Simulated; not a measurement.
This input was run:

```
crystal:
  lattice:
    - [3.3202500371, 0.0, 0.0]
    - [0.0, 3.3202500371, 0.0]
    - [0.0, 0.0, 26.396466838]
  atoms:
    - { symbol: Nb, position: [0.5, 0.5, 0.3220127926] }
    - { symbol: P, position: [0.0, 0.0, 0.3571946193] }
    - { symbol: Nb, position: [0.0, 0.5, 0.4289436553] }
    - { symbol: P, position: [0.5, 0.0, 0.464125482] }
    - { symbol: Nb, position: [0.0, 0.0, 0.535874518] }
    - { symbol: P, position: [0.5, 0.5, 0.5710563447] }
    - { symbol: Nb, position: [0.5, 0.0, 0.6428053807] }
    - { symbol: P, position: [0.0, 0.5, 0.6779872074] }
basis:
  ecutwfc: 420
kpoints:
  mp_grid: { grid: [9, 9, 1] }
hamiltonian:
  xc: pbesol
scf:
  occupations: { method: gaussian, width: 0.1 }
output:
  forces: true
  eigenvalues: true
  write_density: true
  write_potential: true
  elf: true
  volumetric_format: npy
relax:
  adjacent_minimum: "off"
  f_tol: 0.03
  max_steps: 70
  constraints: [{ sites: [0, 1, 2, 3] }]
efield:
  axis: 3
  dipole_correction: true
  ramp_width: 0.04
```

Launched with:
```bash
dft run input.yaml --threads 2 --pin off --max-ram 5120MiB --backend cpu --events-out ev --progress --plain --runs-dir out
```

What does the potential across the slab give for the work function?

The work function is 5.46 eV at the right face and 4.26 eV at the left. The vacuum level is 1.20 eV higher at the right than at the left, so the slab carries a dipole along its normal; the ramp in the vacuum, at or near the edge of the plot, is the dipole correction that keeps each side flat. The outermost atoms are 9.4 Å apart, which leaves 17.0 Å of vacuum in a cell 26.4 Å high.

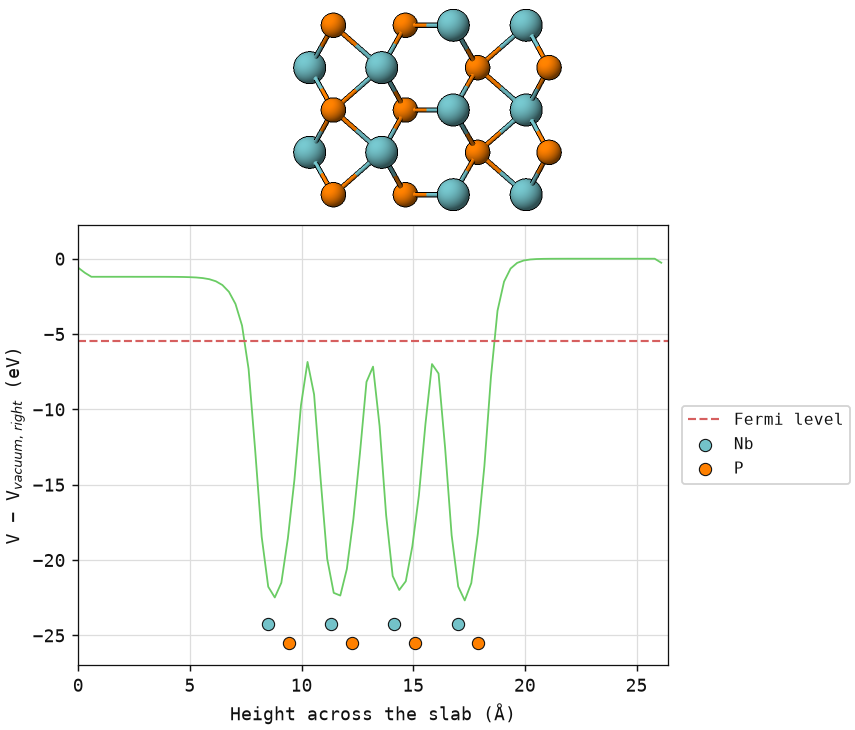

Plane-averaged electrostatic potential energy of an electron across the slab; circles at the bottom mark the heights of the atoms (positions after relaxation). The structure is drawn too.

A run of the PBEsol relaxation behind this (8 atoms in its input) needed 73 s of wall time on 2 threads of Intel Xeon at 2.7 GHz, with a peak memory of 0.67 GiB. The host was shared, so the time is rough. The program was a development build.
